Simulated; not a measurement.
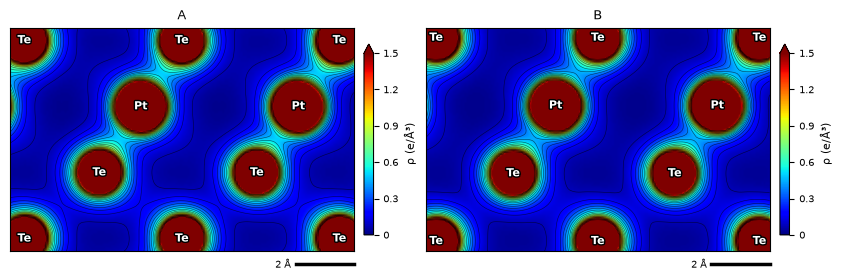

Te₂Pt. The valence pseudo-density of two cells that differ in size, on the (110) plane of each (indices in the axes of the calculation cell), at one length scale and on one colour scale; one has 24.3 and the other 26.2 Å³ an atom.

Computed with DFT PBEsol, scalar-relativistic, plane waves, PAW.

The density is the valence pseudo-density of a PAW calculation; it isn't the true density close to the nuclei.

Q: Which panel shows the smaller cell, and what does the compression change?

A: Panel A is the smaller cell, by 7 % in volume. From the larger cell to the smaller, the shortest Te–Pt contact goes from 2.75 to 2.68 Å, and the density at its midpoint from 0.44 to 0.49 e/Å³; the pressure goes from −6 to 1.7 GPa.

Of two timed runs behind this (PBEsol single point; inputs of 3 atoms), the shorter needed 15 s of wall time and the longer 16 s, on one thread of Arm Neoverse V2. The hosts were shared, and the program was a development build.
